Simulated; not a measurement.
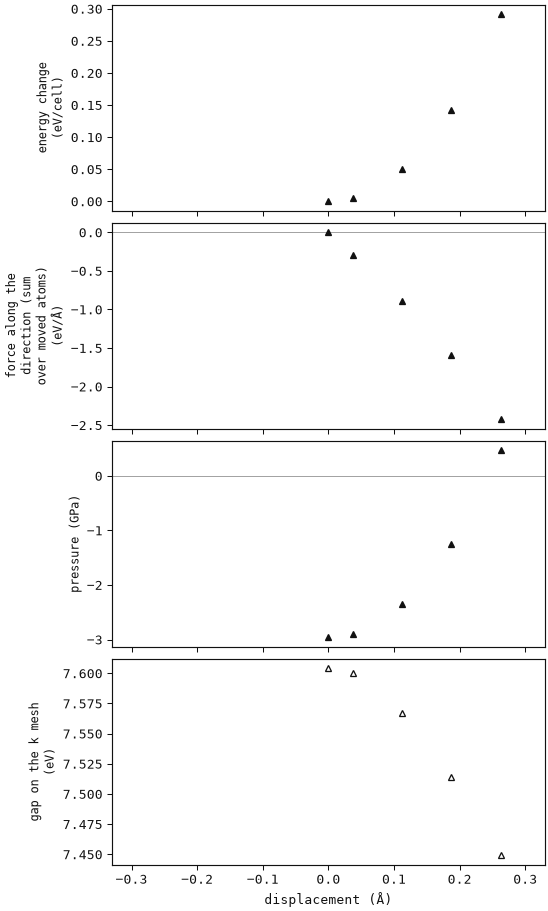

The picture above shows the energy change, force along the direction (sum over moved atoms), pressure and gap on the k mesh against displacement for LiF, space group P6_3mc (No. 186).

Structure:
```
CELL_PARAMETERS angstrom
3.06094 0.00000 0.00000
-1.53047 2.65085 0.00000
0.00000 0.00000 4.80732
ATOMIC_POSITIONS crystal
Li 0.33333 0.66667 0.38115
Li 0.66667 0.33333 0.88115
F 0.33333 0.66667 0.99384
F 0.66667 0.33333 0.49384
```

How it was computed, with an electronic-structure code: all atoms of one element of a crystal moved along a line, all else fixed, by plane-wave density functional theory with PAW datasets, free energies less that of the undisturbed cell, pressure positive in compression; scalar-relativistic. Level: LDA, no spin polarisation.

| setting | value |
| --- | --- |
| wave cutoff | 420 eV |
| k mesh | 9×9×6 |
| occupations | Gaussian |
| smearing width | 0.05 eV |
| k shift | (0, 0, 0) (mesh steps) |
| start | as given |
| moved element | Li |
| direction | (0.7071, −0.7071, 0) (Cartesian unit vector) |

The points at displacement −0.225, −0.075, 0.15 and 0.3 follow from computed ones by symmetry.

The points at displacement −0.3000 Å, −0.2250 Å, −0.1500 Å, −0.0750 Å, 0.0750 Å, 0.1500 Å, 0.2250 Å and 0.3000 Å are left out of the plot. What values does the calculation give there?

```json
{"displacement (Å)": "-0.3000", "energy change (eV/cell)": "0.3915", "force along the direction (sum over moved atoms) (eV/Å)": "2.92", "pressure (GPa)": "1.574", "gap on the k mesh (eV)": "7.415"}
{"displacement (Å)": "-0.2250", "energy change (eV/cell)": "0.2089", "force along the direction (sum over moved atoms) (eV/Å)": "1.99", "pressure (GPa)": "-0.470", "gap on the k mesh (eV)": "7.482"}
{"displacement (Å)": "-0.1500", "energy change (eV/cell)": "0.0893", "force along the direction (sum over moved atoms) (eV/Å)": "1.23", "pressure (GPa)": "-1.873", "gap on the k mesh (eV)": "7.542"}
{"displacement (Å)": "-0.0750", "energy change (eV/cell)": "0.0218", "force along the direction (sum over moved atoms) (eV/Å)": "0.59", "pressure (GPa)": "-2.692", "gap on the k mesh (eV)": "7.587"}
{"displacement (Å)": "0.0750", "energy change (eV/cell)": "0.0218", "force along the direction (sum over moved atoms) (eV/Å)": "-0.59", "pressure (GPa)": "-2.692", "gap on the k mesh (eV)": "7.587"}
{"displacement (Å)": "0.1500", "energy change (eV/cell)": "0.0893", "force along the direction (sum over moved atoms) (eV/Å)": "-1.23", "pressure (GPa)": "-1.873", "gap on the k mesh (eV)": "7.542"}
{"displacement (Å)": "0.2250", "energy change (eV/cell)": "0.2089", "force along the direction (sum over moved atoms) (eV/Å)": "-1.99", "pressure (GPa)": "-0.470", "gap on the k mesh (eV)": "7.482"}
{"displacement (Å)": "0.3000", "energy change (eV/cell)": "0.3915", "force along the direction (sum over moved atoms) (eV/Å)": "-2.92", "pressure (GPa)": "1.574", "gap on the k mesh (eV)": "7.415"}
```

Keep in mind: odd k mesh can miss points on the zone edge; reference crystal is not relaxed.

Run times: 9 of the runs behind this (LDA single point; inputs of 4 atoms) took 1.5 to 9.1 s of wall time each (median 7.2 s), on one thread (processor not recorded). The program was a development build.
